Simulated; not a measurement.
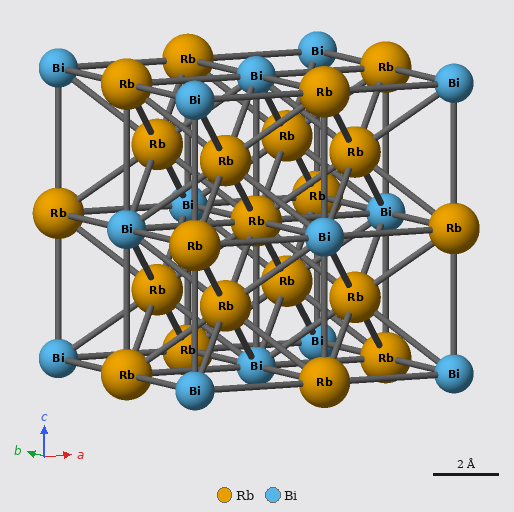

Crystalline Rb$_{3}$Bi (built on the database_225 type), before the relaxation. The picture is a ball-and-stick view of the conventional cell (4 times the calculation's cell), seen from a free direction. Lengths and directions refer to the drawn axes.

Computed with DFT PBE, scalar-relativistic, plane waves, PAW; settings changed.

The input:
```yaml
crystal:
  lattice:
    - [0.0, 4.5083580201, 4.5083580201]
    - [4.5083580201, 0.0, 4.5083580201]
    - [4.5083580201, 4.5083580201, 0.0]
  atoms:
    - { symbol: Rb, position: [0.75, 0.75, 0.75] }
    - { symbol: Rb, position: [0.5, 0.5, 0.5] }
    - { symbol: Rb, position: [0.25, 0.25, 0.25] }
    - { symbol: Bi, position: [0.0, 0.0, 0.0] }
basis:
  ecutwfc: 420
  ecutrho_ratio: 4
kpoints:
  mp_grid: { grid: [10, 10, 10] }
hamiltonian:
  xc: pbe
scf:
  occupations: { method: gaussian, width: 0.1 }
output:
  forces: true
  eigenvalues: true
  stress: true
relax:
  adjacent_minimum: "off"
  f_tol: 0.01
  max_steps: 80
  cell: { stress_tol: 0.05 }
```

Run as
```bash
dft run input.yaml --threads 1 --pin off --max-ram 2560MiB --backend cpu --events-out ev --progress --plain --runs-dir out
```

### What does the optimiser find from here?

Over 2 accepted moves (3 points after the start) the energy falls by 2.6 meV per atom. All forces vanish by symmetry, so only the cell relaxes. The pressure goes from 0.45 to 0.02 GPa. At 1 point the geometry stayed and the basis and grid were re-selected for the new cell (energy shift of 0.1 meV per atom at most each time). No atom moves by more than 0.005 Å relative to the cell. The drawn cell changes as follows: a = b = c 9.017 → 9.139 Å (+1.4 %); the volume changes by +4.1 %. Some distances before and after: Rb2–Bi4 4.508 → 4.569 Å, Rb1–Bi4 3.904 → 3.957 Å, Rb1–Rb2 3.904 → 3.957 Å. The space group stays Fm-3m (No. 225). The run took 39 s on 1 thread of AMD EPYC 7B13 (Zen 3), with other jobs on the host, peak memory 0.58 GiB.

The end point in the same view:

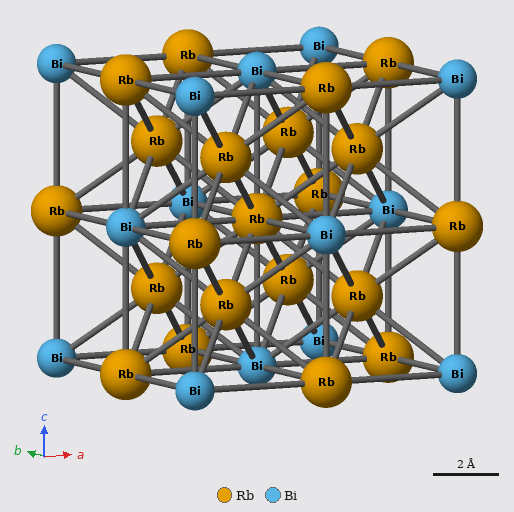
